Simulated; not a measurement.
Single-point calculation, with input and output: Ge24H14CO2 (part 1 of 2)

Ge24H14CO2 (slab, 41 atoms in the cell), computed with DFT PBE+D3(BJ), scalar-relativistic, plane waves, PAW, no spin polarisation.

The structure derives from an entry of the Crystallography Open Database. It belongs to a series of runs on one base structure; here: the whole at its places in the relaxed adsorbed structure. Figures and captions count atoms from 1; the log counts them from 0 in places.

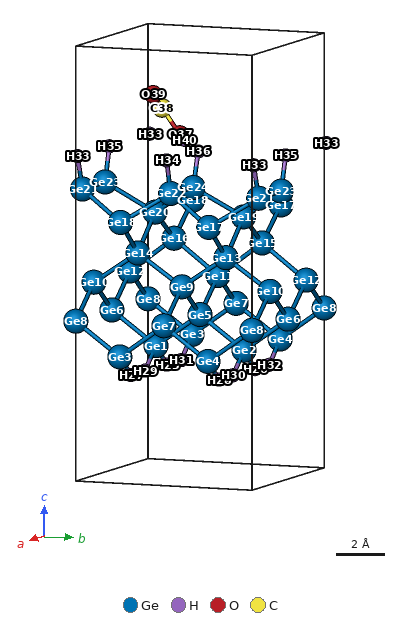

**Figure 1.** The structure (ball-and-stick view of the cell of the calculation, with the vacuum cut short, seen slightly off an axis; atoms are numbered from 1 in the order of the input). An atom can appear more than once, as a periodic image.

Key numbers

| quantity | value |
| --- | --- |
| outcome | converged |
| electrons treated | 366 |
| free energy | −104688.5148 eV |
| vacuum level above the Fermi level, top face | 4.95 eV |
| vacuum level above the Fermi level, bottom face | 4.27 eV |
| Fermi energy | −0.657 eV |
| gap on the k-point mesh | 0.92 eV |
| work function (upper face) | 4.95 eV |
| largest force (length of the vector) | 0.507 eV/Å |
| hardware | 8 threads of Arm Neoverse V2, 24 GiB of memory available, shared host |
| wall time | 58 s (CPU time 7.6 min) |
| peak memory | 8.3 GiB |

Input file
```yaml
crystal:
  lattice:
    - [8.0601468066, 0.0, 0.0]
    - [0.0, 8.0601468066, 0.0]
    - [0.0, 0.0, 29.9684764922]
  atoms:
    - { symbol: Ge, position: [0.5, 0.25, 0.2964230068] }
    - { symbol: Ge, position: [0.5, 0.75, 0.2964230068] }
    - { symbol: Ge, position: [0.0, 0.25, 0.2964230068] }
    - { symbol: Ge, position: [0.0, 0.75, 0.2964230068] }
    - { symbol: Ge, position: [0.5, 0.5, 0.3439678367] }
    - { symbol: Ge, position: [0.5, 0.0, 0.3439678367] }
    - { symbol: Ge, position: [0.0, 0.5, 0.3439678367] }
    - { symbol: Ge, position: [0.0, 0.0, 0.3439678367] }
    - { symbol: Ge, position: [0.75, 0.5, 0.3915126666] }
    - { symbol: Ge, position: [0.75, 0.0, 0.3915126666] }
    - { symbol: Ge, position: [0.25, 0.5, 0.3915126666] }
    - { symbol: Ge, position: [0.25, 0.0, 0.3915126666] }
    - { symbol: Ge, position: [0.7501021775, 0.7500217316, 0.4362954401] }
    - { symbol: Ge, position: [0.7511854679, 0.2499716354, 0.4364650026] }
    - { symbol: Ge, position: [0.2493953947, 0.7500261811, 0.4412337026] }
    - { symbol: Ge, position: [0.2499062649, 0.2499949246, 0.441429836] }
    - { symbol: Ge, position: [-0.0108782162, 0.7501303758, 0.4870773433] }
    - { symbol: Ge, position: [-0.0099975901, 0.2500790488, 0.487504751] }
    - { symbol: Ge, position: [0.5101560301, 0.7514932497, 0.486743315] }
    - { symbol: Ge, position: [0.5110149164, 0.2489304018, 0.4868632215] }
    - { symbol: Ge, position: [0.9069097471, -0.000168113, 0.5292236019] }
    - { symbol: Ge, position: [0.9082145991, 0.5004081472, 0.5294478626] }
    - { symbol: Ge, position: [0.5935971311, -0.0002418657, 0.5292919293] }
    - { symbol: Ge, position: [0.5949587154, 0.5008727304, 0.5280286839] }
    - { symbol: H, position: [0.3502319989, 0.2499753672, 0.2646466836] }
    - { symbol: H, position: [0.3500623479, 0.7500332006, 0.2647053898] }
    - { symbol: H, position: [0.8472775589, 0.2501188649, 0.2657372508] }
    - { symbol: H, position: [0.8471483965, 0.7499146865, 0.2657843686] }
    - { symbol: H, position: [0.6526914936, 0.2499525954, 0.2657295194] }
    - { symbol: H, position: [0.6525425975, 0.7500481371, 0.2656756487] }
    - { symbol: H, position: [0.1496613699, 0.250068761, 0.2646077328] }
    - { symbol: H, position: [0.1495138783, 0.7499267017, 0.2645558639] }
    - { symbol: H, position: [0.9710158274, -0.0020807135, 0.5781272494] }
    - { symbol: H, position: [0.9686072936, 0.5029140387, 0.5785363672] }
    - { symbol: H, position: [0.5295376081, -0.002192753, 0.578067655] }
    - { symbol: H, position: [0.5286804423, 0.5011259358, 0.5772054715] }
    - { symbol: O, position: [0.2560106703, 0.2859458966, 0.5899846576] }
    - { symbol: C, position: [0.2763883123, 0.1927654422, 0.627136978] }
    - { symbol: O, position: [0.3984291019, 0.1925879221, 0.6504742182] }
    - { symbol: H, position: [0.357605053, 0.3530995417, 0.5863991325] }
    - { symbol: H, position: [0.1642036136, 0.1162969696, 0.6326551972] }
basis:
  ecutwfc: 420
kpoints:
  mp_grid: { grid: [3, 3, 1] }
hamiltonian:
  xc: pbe
  dispersion: d3bj
scf:
  occupations: { method: gaussian, width: 0.1 }
output:
  forces: true
  eigenvalues: true
  write_density: true
  volumetric_format: npy
efield:
  axis: 3
  dipole_correction: true
  ramp_width: 0.04
```

Run as:
```bash
dft run input.yaml --threads 8 --pin off --max-ram 20480MiB --backend cpu --events-out ev --progress --plain --runs-dir out
```

The program's output
```
Engine: dft, aarch64-unknown-linux-gnu
Pseudopotentials: kind: paw
Pseudopotential: Ge, paw, valence charge 14, recommended cutoff 420 eV (normal), Ge.paw
Pseudopotential: H, paw, valence charge 1, recommended cutoff 420 eV (normal), H.paw
Pseudopotential: O, paw, valence charge 6, recommended cutoff 420 eV (normal), O.paw
Pseudopotential: C, paw, valence charge 4, recommended cutoff 420 eV (normal), C.paw
Functional definition: PBE
  parameter kappa = 0.804
  parameter beta = 0.06672455060314922
  exchange = pbe_x(kappa = kappa, mu = beta*pi^2/3)
  correlation = pbe_c(beta = beta)
Crystal: 41 atoms, lattice volume = 1946.931 Å³
Basis set: ecut = 420 eV, 38093 PW (Γ), exchange–correlation on 108×108×432 points (8 copies of the dense FFT grid, shifted against one another)
Bands: 224, of which v1, the nominal top of the filled ones, is band 183 counted from 1 (182 counted from 0)
Symmetry: 1 space group operations
Space group: P1 (ITA 1), of the structure as read, at distance tolerance 1.2e-4 Å
k-points: 5 of 9 (time reversal used)
Non-local potential: Ge, projectors of the file, l = 0: 2, l = 1: 2, l = 2: 3, l = 3: 1
Non-local potential: H, projectors of the file, l = 0: 2, l = 1: 1
Non-local potential: O, projectors of the file, l = 0: 2, l = 1: 2, l = 2: 1
Non-local potential: C, projectors of the file, l = 0: 2, l = 1: 2, l = 2: 1
PAW form: soft (Blöchl's): semilocal exchange-correlation on the pseudo side does not see the compensation charge
PAW one-centre angular grid: Ge, 590 points (default); XC on 64 Gauss nodes
PAW one-centre angular grid: H, 110 points (default); XC on 64 Gauss nodes
PAW one-centre angular grid: O, 110 points (default); XC on 64 Gauss nodes
PAW one-centre angular grid: C, 110 points (default); XC on 64 Gauss nodes
Initial density: superposition of atomic densities (neutral atoms: chi_scale 0, normalization atom), corrected by the library's trained network
Initial wavefunctions: pseudopotential atomic-orbital guess
Functional: x = pbe(κ = 0.804, μ = 0.2195149727645171), c = pbe(β = 0.06672455060314922)
SCF iter   1: F=—  HF=-104688.525592 eV  |F-HF|=—  |Δ(HF+E_count)|=         —  Δρ=1.63e-3  dr2=1.14e-1  ethr=1.77e-3  p=-0.273 e·Å  D=-2.53e-2 V/Å  ΔV_dip=0.76 eV  dr2_dipole=1.05e-2  V_vac-E_F(+/−)=5.12/4.36 eV  ⟨swp⟩=7.6  Hψ=4419  notcnv=0  defer=17
efield: sawtooth ramp at fractional position 0.9375 (placed from the atoms, in the widest stretch of the axis that holds none; the zero of the levels goes with the place), width 0.0400; the density the first Hamiltonian is built on has a dipole p = -0.273 e·Å; the dipole correction subtracts the counter field D = -2.53e-2 V/Å, which shifts the + side's vacuum level by +0.76 eV against the − side's; the planar-averaged density in the ramp window peaks in size at 5.0e-6 e/Å³
preconditioner: auto → Resta (q_TF=auto, 2.065 Å⁻¹)  ε∞=1.6  [insulator: Δε(μ)=0.941 eV  Ē_g=21.569 eV  σ=0.100 eV  W_gap=1.00  n_scr=302 (ndim 8)  ℏωp=16.1 eV  f_vac=0.631  D(μ)=0.00/eV (n_scr^D=0)  ε∞_Penn≈1.6  vacuum switching on, ρ_ref=3.4e-2 e/Å³]
SCF iter   2: F=—  HF=-104688.550514 eV  |F-HF|=—  |Δ(HF+E_count)|=   2.49e-2  Δρ=1.54e-3  dr2=3.29e-1  ethr=3.10e-5  p=-0.115 e·Å  D=-1.07e-2 V/Å  ΔV_dip=0.32 eV  dr2_dipole=9.97e-2  V_vac-E_F(+/−)=4.86/4.54 eV  ⟨swp⟩=4.0  Hψ=2614  notcnv=0  defer=108
SCF iter   3: F=—  HF=-104688.522254 eV  |F-HF|=—  |Δ(HF+E_count)|=   2.83e-2  Δρ=7.08e-4  dr2=9.05e-2  ethr=3.10e-5  p=-0.317 e·Å  D=-2.95e-2 V/Å  ΔV_dip=0.88 eV  dr2_dipole=3.22e-2  V_vac-E_F(+/−)=5.08/4.20 eV  ⟨swp⟩=2.0  Hψ=1281  notcnv=0  defer=108
SCF iter   4: F=—  HF=-104688.513318 eV  |F-HF|=—  |Δ(HF+E_count)|=   8.94e-3  Δρ=4.16e-4  dr2=4.88e-3  ethr=2.47e-5  p=-0.246 e·Å  D=-2.29e-2 V/Å  ΔV_dip=0.69 eV  dr2_dipole=2.77e-4  V_vac-E_F(+/−)=4.98/4.29 eV  ⟨swp⟩=2.0  Hψ=1449  notcnv=0  defer=56
SCF iter   5: F=—  HF=-104688.513995 eV  |F-HF|=—  |Δ(HF+E_count)|=   6.77e-4  Δρ=1.24e-4  dr2=3.13e-4  ethr=1.33e-6  p=-0.245 e·Å  D=-2.27e-2 V/Å  ΔV_dip=0.68 eV  dr2_dipole=1.88e-5  V_vac-E_F(+/−)=4.96/4.28 eV  ⟨swp⟩=3.0  Hψ=1366  notcnv=0  defer=56
SCF iter   6: F=—  HF=-104688.514259 eV  |F-HF|=—  |Δ(HF+E_count)|=   2.64e-4  Δρ=5.09e-5  dr2=4.41e-5  ethr=8.56e-8  p=-0.244 e·Å  D=-2.27e-2 V/Å  ΔV_dip=0.68 eV  dr2_dipole=7.50e-8  V_vac-E_F(+/−)=4.95/4.27 eV  ⟨swp⟩=3.0  Hψ=2070  notcnv=0  defer=56
SCF iter   7: F=—  HF=-104688.514819 eV  |F-HF|=—  |Δ(HF+E_count)|=   5.59e-4  Δρ=1.57e-5  dr2=1.30e-5  ethr=1.20e-8  p=-0.244 e·Å  D=-2.27e-2 V/Å  ΔV_dip=0.68 eV  dr2_dipole=4.98e-10  V_vac-E_F(+/−)=4.95/4.27 eV  ⟨swp⟩=2.0  Hψ=1782  notcnv=0  defer=56
SCF iter   8: F=—  HF=-104688.514819 eV  |F-HF|=—  |Δ(HF+E_count)|=   8.48e-9  Δρ=8.42e-6  dr2=2.33e-6  ethr=3.55e-9  p=-0.245 e·Å  D=-2.27e-2 V/Å  ΔV_dip=0.68 eV  dr2_dipole=2.50e-9  V_vac-E_F(+/−)=4.95/4.27 eV  ⟨swp⟩=2.0  Hψ=1152  notcnv=0  defer=56
SCF iter   9: F=—  HF=-104688.514820 eV  |F-HF|=—  |Δ(HF+E_count)|=   1.28e-6  Δρ=4.09e-6  dr2=9.55e-7  ethr=6.38e-10  p=-0.245 e·Å  D=-2.27e-2 V/Å  ΔV_dip=0.68 eV  dr2_dipole=3.78e-11  V_vac-E_F(+/−)=4.95/4.27 eV  ⟨swp⟩=3.0  Hψ=1858  notcnv=0  defer=56
iter 10 met the thresholds in force, and the SCF goes on: an eigenvalue changes by 10.38 meV, over its tolerance of 10.00 meV (output.eigenvalues, Limitations)
SCF iter  10: F=-104688.514820 eV  HF=-104688.514820 eV  |F-HF|=1.92e-7  |Δ(HF+E_count)|=   2.37e-7  Δρ=1.65e-6  dr2=4.35e-8  ethr=2.73e-11  p=-0.245 e·Å  D=-2.27e-2 V/Å  ΔV_dip=0.68 eV  dr2_dipole=6.55e-11  V_vac-E_F(+/−)=4.95/4.27 eV  ⟨swp⟩=13.8  Hψ=5228  notcnv=0
SCF iter  11: F=-104688.514820 eV  HF=-104688.514820 eV  |F-HF|=2.35e-8  |Δ(HF+E_count)|=   1.76e-7  Δρ=5.10e-7  dr2=7.96e-9  ethr=1.19e-11  p=-0.245 e·Å  D=-2.27e-2 V/Å  ΔV_dip=0.68 eV  dr2_dipole=3.77e-10  V_vac-E_F(+/−)=4.95/4.27 eV  ⟨swp⟩=5.6  Hψ=3186  notcnv=0
SCF 1 converged in 11 iterations: F = -104688.514820 eV  dr2 = 7.96e-9
  greatest PAW one-centre occupation: 0.998 electrons in one spin orbital (limit 2), on the Ge atom at site 1 (counted from 0), in its partial waves of l = 2
```

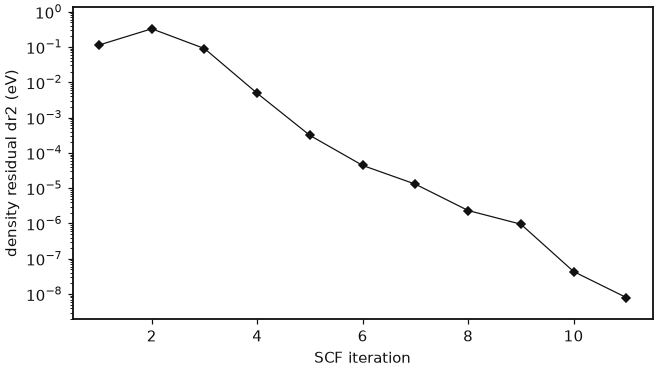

**Figure 2.** Convergence of the self-consistent field: density residual dr2 against the SCF iteration. The residual comes down, with one marked jump up, by a factor of about 3, at step 2.

```
SCF converged after 11 iterations
an eigenvalue changed by more than its tolerance at an iteration that met the thresholds in force, so the SCF went on 1 time: the last check found none over its tolerance
Free energy (F): -104688.514820 eV
Harris-Foulkes:  -104688.514820 eV  (|F-HF|=2.35e-8)
Internal energy: -104688.514820 eV  (E = F + TS)
E sigma→0 (E₀):  -104688.514820 eV
Fermi energy:    -0.657432 eV
Dipole field:    D = -0.022746 V/Å  (p = -0.244731 e·Å, saw-weighted, corrected)
Work function:   Φ+ = 4.9512 eV   Φ− = 4.2696 eV
Levels:          The Fermi level and band energies are counted from a zero that moves with the ramp; work functions are not
--- Per-component energies (eV) ---
  E_band       = -6884.146079
  E_kinetic    = 3293.475810
  E_local      = -492895.751506  (includes V_loc(G=0)·N_el)
  E_nonlocal   = 10197.884388
  E_hartree    = 241044.798636
  E_xc         = -2124.685149
  E_vxc        = -1946.673276  (∫ρ·V_xc dr)
  E_paw        = -48908.735594  (= ΣΔE_a)
  E_vpaw       = -7614.095297  (= ΣTr[D̂ρ^β])
  E_aug_tail   = -0.005401  (compensation charges beyond the density's cutoff)
  E_efield     = 0.002783  (sawtooth field / dipole correction)
  E_vefield    = -8.573538  (∫n·V_field dr)
  E_ewald      = 184710.492960
  E_disp       = -5.991748  (pairwise vdW)
  E_smearing   = -0.000000  (= −TS)
  E_closure    = -0.000000  (closes the sum)
  Σ components = -104688.514820   (vs F -104688.514820, Δ=0.00e0)
--- Forces (eV/Å), atoms counted from 1 ---
  atom   1  Ge    -0.12756527    -0.00020808     0.23583169
  atom   2  Ge    -0.12842374     0.00034648     0.23658643
  atom   3  Ge     0.12545480    -0.00034814     0.23493164
  atom   4  Ge     0.12522537     0.00030251     0.23394342
  atom   5  Ge     0.10454558    -0.00261587    -0.17659949
  atom   6  Ge     0.10434170     0.00376666    -0.17515653
  atom   7  Ge    -0.10128908     0.00003385    -0.18061129
  atom   8  Ge    -0.10153965    -0.00041172    -0.18381438
  atom   9  Ge     0.00476576    -0.01950752    -0.50112249
  atom  10  Ge     0.01227287     0.01847749    -0.50678761
  atom  11  Ge    -0.00246778    -0.01464999     0.39396921
  atom  12  Ge    -0.01305586     0.01570959     0.39005422
  atom  13  Ge     0.00079235     0.00041847    -0.00009853
  atom  14  Ge     0.00266235     0.00014641    -0.00022602
  atom  15  Ge    -0.00108364    -0.00028082    -0.00011281
  atom  16  Ge    -0.00123287    -0.00010043     0.00025842
  atom  17  Ge    -0.00028820    -0.00015798    -0.00075904
  atom  18  Ge     0.00051798     0.00048697     0.00087404
  atom  19  Ge    -0.00063738     0.00075194     0.00100402
  atom  20  Ge    -0.00036052    -0.00018582     0.00030528
  atom  21  Ge     0.00027251    -0.00072744    -0.00186627
  atom  22  Ge     0.00067030     0.00015948    -0.00273326
  atom  23  Ge     0.00114653     0.00008133    -0.00046090
  atom  24  Ge     0.00158249    -0.00095025     0.00084542
  atom  25  H      0.00028255    -0.00003403    -0.00019888
  atom  26  H      0.00021103     0.00006191    -0.00008273
  atom  27  H      0.00043747    -0.00001543    -0.00033699
  atom  28  H      0.00032951    -0.00001551    -0.00031275
  atom  29  H      0.00007776     0.00001022    -0.00002495
  atom  30  H     -0.00002565    -0.00000353    -0.00001880
  atom  31  H     -0.00008620     0.00007981    -0.00018157
  atom  32  H     -0.00012308    -0.00008086    -0.00026134
  atom  33  H     -0.00059608    -0.00087863     0.00103953
  atom  34  H     -0.00135054    -0.00072833    -0.00103343
  atom  35  H     -0.00168661     0.00105943     0.00082666
  atom  36  H     -0.00152143    -0.00032855     0.00165259
  atom  37  O     -0.00104001    -0.00495012     0.01303603
  atom  38  C      0.01118742    -0.00073818    -0.00159209
  atom  39  O     -0.01226416     0.00190490    -0.00667457
  atom  40  H      0.00152540     0.00166804    -0.00382523
  atom  41  H     -0.00165338     0.00245180    -0.00024042
  max |Σ_I F_I| component: 2.62e-5 eV/Å
--- Band table (eV; the first three rows and the last of 5) ---
```
